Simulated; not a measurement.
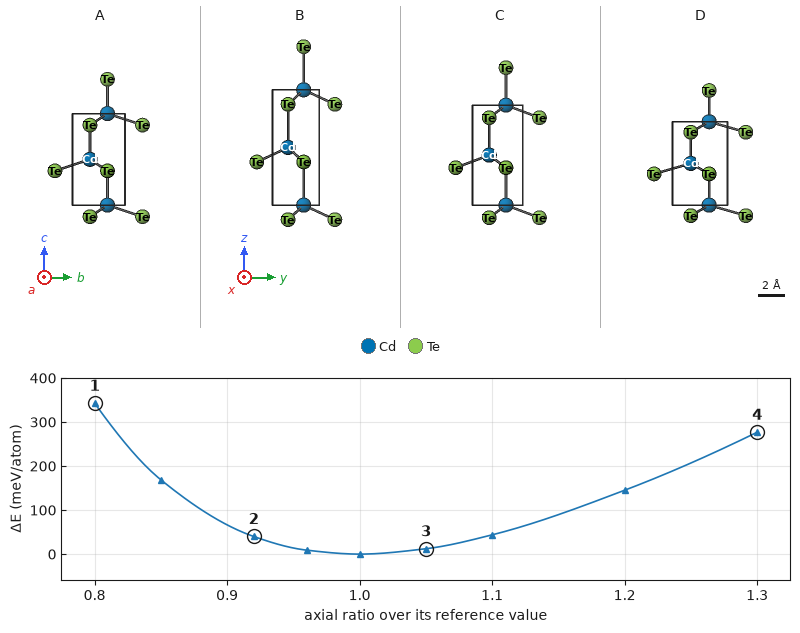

A scan of crystalline CdTe (P6_3mc): the ratio of the cell's length along z to its lengths across, counted as 1 for the reference, is changed at fixed volume (a c/a path), with the atoms kept at their fractional coordinates. x, y and z are the Cartesian axes of the input. The frames are shuffled; the numbered points of the plot belong to them. The picture is a ball-and-stick view of the cell of the calculation, seen along the a axis.

These are results of an electronic-structure code, DFT r2SCAN, scalar-relativistic, plane waves, PAW, not measurements. (plane-wave cutoff 520 eV; k-point mesh 6 × 6 × 4; occupations gaussian; smearing width 0.05 eV; no spin polarisation). Energies (free energies at the smearing named) are counted from the cell as listed in its source, which wasn't relaxed.

> Which frame belongs to which numbered point?

Point 1 is frame D (the relative ratio 0.80, 343 meV/atom); 2 is frame A (the relative ratio 0.92, 40 meV/atom); 3 is frame C (the relative ratio 1.05, 12 meV/atom); 4 is frame B (the relative ratio 1.30, 277 meV/atom). Of the computed points the lowest is at the relative ratio 1.00, 0 meV/atom. The end points stand at 343 meV/atom (0.80) and 277 meV/atom (1.30). The distortion keeps the space group P6_3mc. At the relative ratio 1.30 the cell of the drawing goes a 4.633 → 4.245 Å, b 4.633 → 4.245 Å, c 7.602 → 9.056 Å.

Timing: 9 of the runs behind this (r2SCAN single point; inputs of 4 atoms) took 44 to 57 s of wall time each (median 46 s), on one thread of AMD EPYC (Zen 3). Launch command: `dft run input.yaml --threads 1 --pin off --max-ram 2560MiB --backend cpu --events-out ev --progress --plain --runs-dir out`. The hosts were shared with other jobs. The program was a development build.
